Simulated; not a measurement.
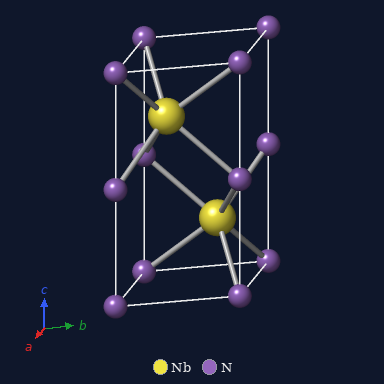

System: NbN, space group P6_3/mmc (No. 194). The picture shows the cell.

The given structure:
```xyz
4
Lattice="2.9670 0.0000 0.0000 -1.4835 2.5695 0.0000 0.0000 0.0000 5.5380" Properties=species:S:1:pos:R:3 pbc="T T T"
Nb    0.0000    1.7130    1.3845
Nb    1.4835    0.8565    4.1535
N     0.0000    0.0000    0.0000
N     0.0000    0.0000    2.7690
```

Method: deformation of a crystal at fixed volume, lengths along the axis scaled against those across it, fractional coordinates fixed, by plane-wave density functional theory with PAW datasets, free energies less that of the undisturbed cell, pressure positive in compression; scalar-relativistic. Level: PBEsol, no spin polarisation.

- wave cutoff: 420 eV
- k mesh: 21×21×10
- occupations: Gaussian
- smearing width: 0.15 eV
- k shift: (0, 0, 0) (mesh steps)
- start: as given
- path: axial
- axis direction: (0, 0, 1) (Cartesian unit vector)

Describe the result: the energy change and pressure against relative axial ratio. The relative axial ratio takes the values 0.85, 0.92, 1.00, 1.10, 1.20.

The energy change is 235 meV/atom at relative axial ratio 0.85 and 364 meV/atom at 1.20; the lowest computed point is at relative axial ratio 1.00 (0 meV/atom), and no other minimum shows among the points. The pressure goes from −0.877 GPa at relative axial ratio 0.85 to −0.470 GPa at 1.20, not monotonically, with a low of −3.731 GPa at 1.00.

```csv
axial ratio relative to the start,energy change (meV/atom),pressure (GPa)
0.85,235,-0.877
0.92,64,-2.971
1.00,0,-3.731
1.10,102,-2.706
1.20,364,-0.470
```

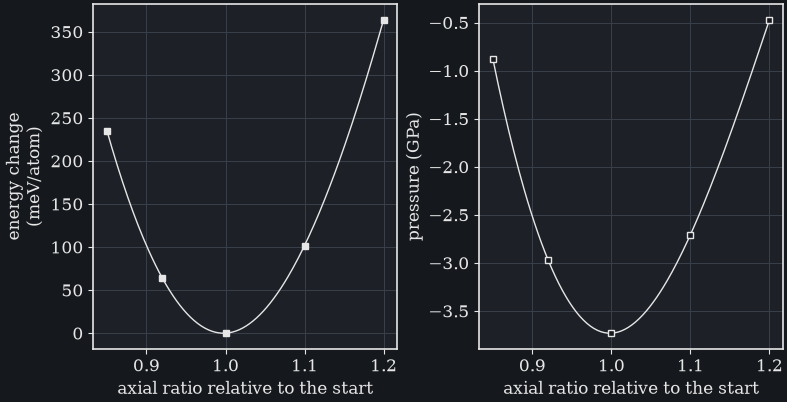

Keep in mind: reference crystal is not relaxed; the atomic fractions, and in a volume scan the shape, are frozen while scaling, which makes layered, chain and framework solids too stiff.

Time and hardware: 5 of the runs behind this (PBEsol single point; inputs of 4 atoms) needed 12 to 15 s of wall time each (median 14 s), on one thread (processor not recorded). Launch command: `dft run input.yaml --threads 1 --pin off --max-ram 1228MiB --backend cpu --events-out ev --progress --plain --runs-dir out`. The program was a development build.
